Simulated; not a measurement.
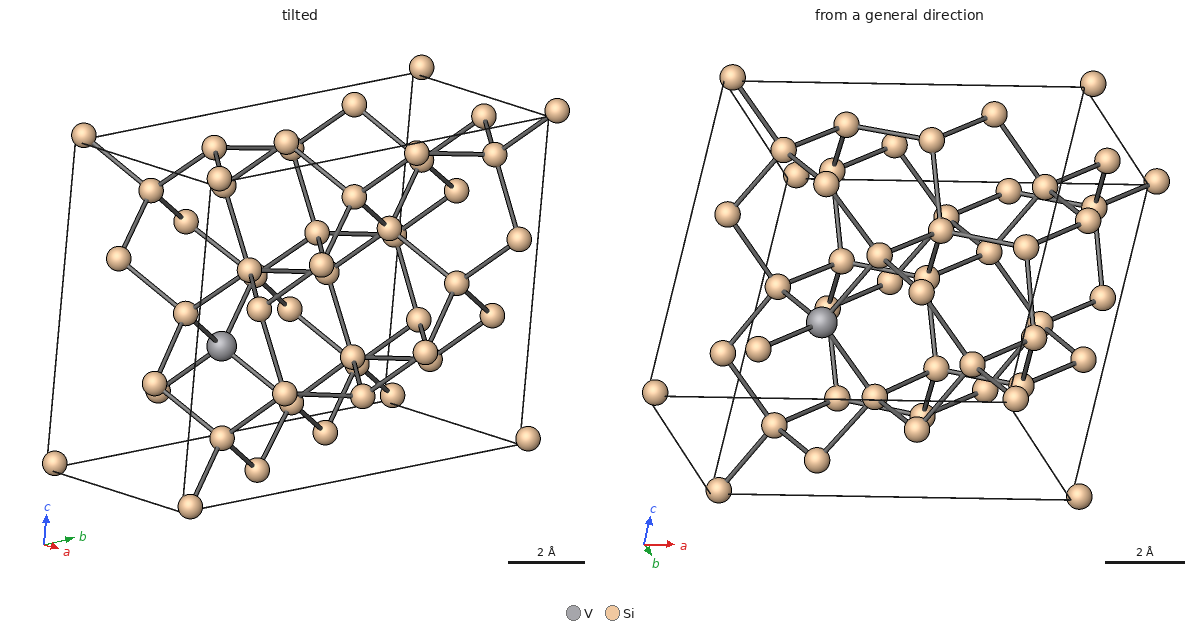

The image is a ball-and-stick drawing of a crystal, viewed slightly off an axis and from a general direction. The frame is the supercell; atoms at its boundary are shown with their periodic copies. The host is Si, in a cell of 36 sites, and the cell carries a charge of +1.

Describe the defect.

Answer. Vanadium on a silicon site (a substitutional impurity). It is bonded to four Si in a tetrahedral arrangement at about 2.4 Å.

Electronic-structure method: DFT PBE, scalar-relativistic, plane waves, PAW. Parameters: a cutoff energy of 420 eV, a 2×2×2 mesh of k-points, Gaussian smearing of 0.02 eV, collinear spins.

Does the defect leave unpaired spin?

Answer. No net moment in this solution.

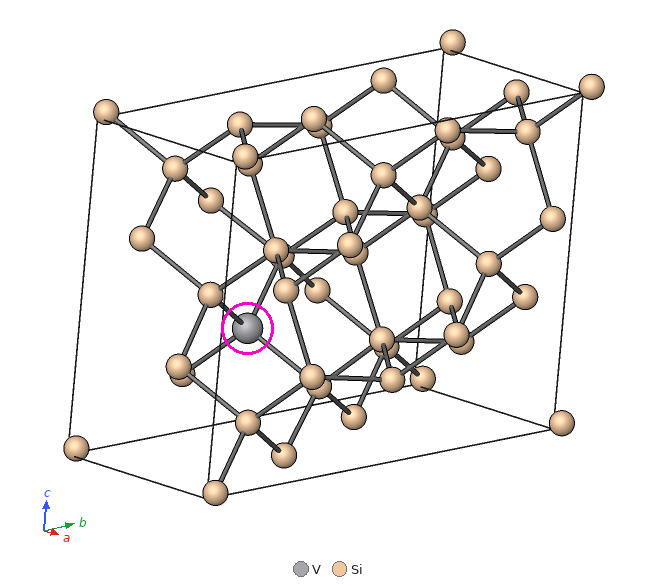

The same cell with a ring at the defect's site.

The atoms were relaxed in the host's cell with DFT PBE, scalar-relativistic, plane waves, PAW.

Cost: the PBE relaxation behind this (36 atoms in its input) took 87 s of wall time on 4 threads of Arm Neoverse V2, with a peak memory of 2 GiB. The machine was shared, and the program was a development build.
